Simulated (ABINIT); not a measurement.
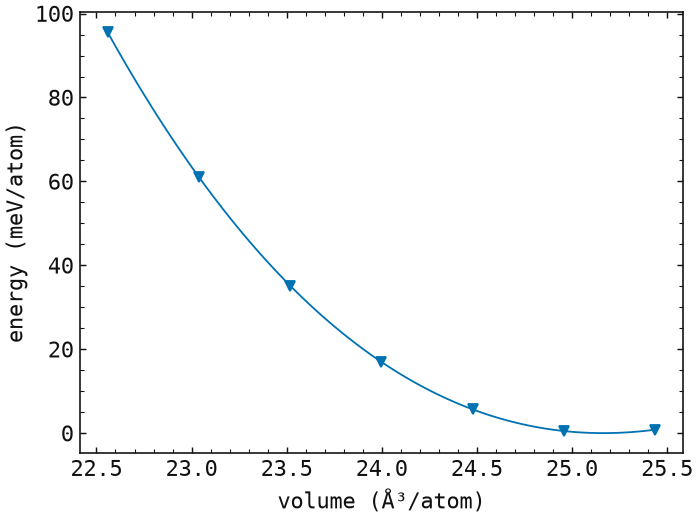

Plotted: energy against volume for Te₂Rh, space group P-3m1 (No. 164).

Starting cell:
```
Te Rh
1.0
     3.92000    0.00000    0.00000
    -1.96000    3.39482    0.00000
     0.00000    0.00000    5.41000
Te Rh
2 1
Direct
  0.66667 0.33333 0.75000
  0.33333 0.66667 0.25000
  0.00000 0.00000 0.00000
```

Calculation (ABINIT 10.8.3): plane-wave DFT, no spin polarisation; energies at scaled volumes of the given cell, shape and fractions fixed, counted from the fit's minimum, third-order Birch-Murnaghan fit. Level: PBE.

- k mesh: 8×8×5
- occupations: Fermi–Dirac
- smearing width: 0.05 eV
- potentials: JTH PAW PBE v2.0
- wave cutoff: 435.4 eV
- program settings: ecut fine grid 870.764 eV

From this curve and the settings, what does the calculation give for the pressure at the same points?

The pressure falls from 13.00 GPa at volume 22.56 Å³/atom to −1.05 GPa at 25.44 Å³/atom, and changes sign near 25.15 Å³/atom.

```csv
volume (Å³/atom),pressure (GPa)
22.56,13.00
23.04,9.93
23.52,7.21
24.00,4.79
24.48,2.61
24.96,0.67
25.44,-1.05
```

Limits of the calculation: pressures at fixed basis lie under the slope of the energies; shape and atomic fractions are frozen while scaling, which makes layered, chain and framework solids too stiff.

The PBE equation of state behind this (3 atoms in its input) needed 4.6 min of wall time on one thread of Arm Neoverse V1. Command: `abinit run.abi > log 2>&1`. The host was shared with other jobs.
